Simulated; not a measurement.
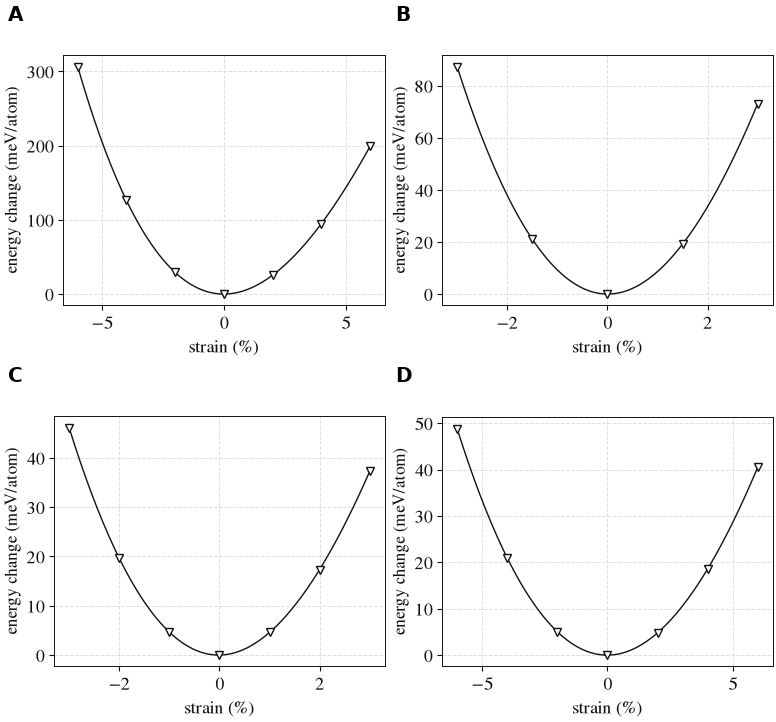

Each panel shows the energy change against strain for one of these solids: Al₃Cu₂, P-3m1 (No. 164), 14.5 Å³/atom, strain kind isotropic; CuO, Cccm (No. 66), 10.7 Å³/atom, strain kind clamped c; SiNi₂, P6_3/mmc (No. 194), 10.6 Å³/atom, strain kind isotropic; Ta₂O₅, P2/m (No. 10), 13.8 Å³/atom, strain kind isotropic.

Calculation: energy, stress and cell of a relaxed crystal along a series of strains, atoms and what the cell freedom names relaxed within the symmetry; stress is positive in compression; plane waves with PAW datasets, Γ-centred k mesh; energies extrapolated to zero smearing. Level: PBEsol, no spin polarisation.

Q: Match the panels to the solids.

A: A is SiNi₂ (energy change from 0 meV/atom to 306 meV/atom); B is Ta₂O₅ (energy change from 0.00 meV/atom to 87.35 meV/atom); C is Al₃Cu₂ (energy change from 0.00 meV/atom to 46.13 meV/atom); D is CuO (energy change from 0.00 meV/atom to 48.80 meV/atom).

For CuO, limits of the calculation: no spin polarisation, a magnetic state may lie lower.

For SiNi₂, limits of the calculation: far from the equilibrium volume; no spin polarisation, a magnetic state may lie lower.

Wall times: PBEsol single point (16 runs, 5 to 8 atoms), 5 to 53 s each; PBEsol relaxation (10 runs, 5 to 7 atoms), 22 to 49 s each. They ran on 1 to 2 threads of various AMD EPYC and Intel Xeon processors. The times give a sense of scale, and aren't a controlled comparison. The hosts were shared with other jobs. The program was a development build.
